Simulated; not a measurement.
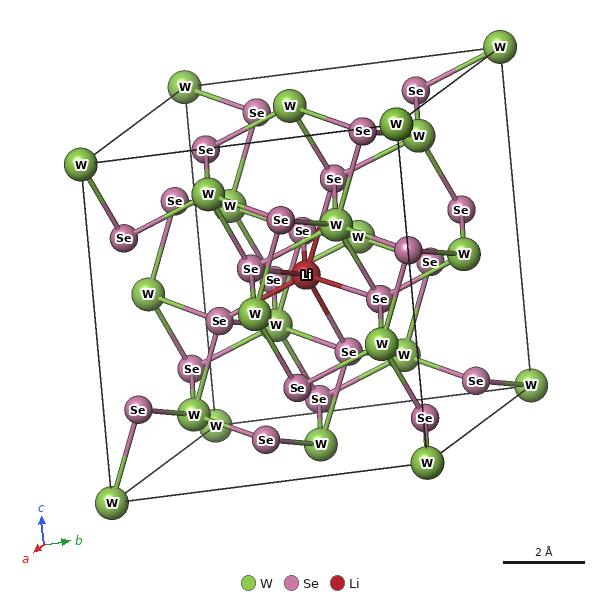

This ball-and-stick model is shown slightly off an axis. Thin lines show the supercell, with boundary atoms drawn in all their periodic places. The host is WSe$_{2}$, in a cell of 36 sites, and the cell carries a charge of +1.

Spot the defect.

An interstitial lithium atom. It is bonded to six Se in a trigonal prismatic arrangement at about 2.6 Å. Some metal-metal contacts may not be counted.

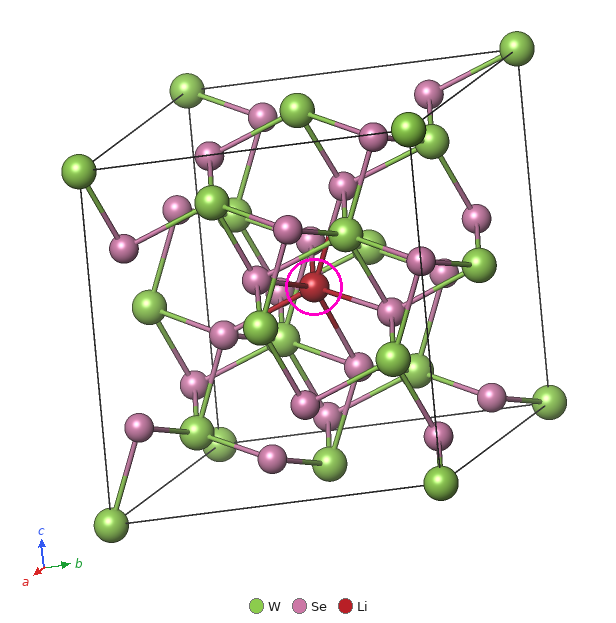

The same cell with a ring at the defect's site.

The atoms were relaxed in the host's cell with DFT PBE+D3(BJ), scalar-relativistic, plane waves, PAW.

Run time: the PBE+D3(BJ) relaxation behind this (37 atoms in its input) took 5.1 min (wall time) on 4 threads of Arm Neoverse V1, with a peak memory of 4.7 GiB. The machine was shared, so the time is rough. The program was a development build.
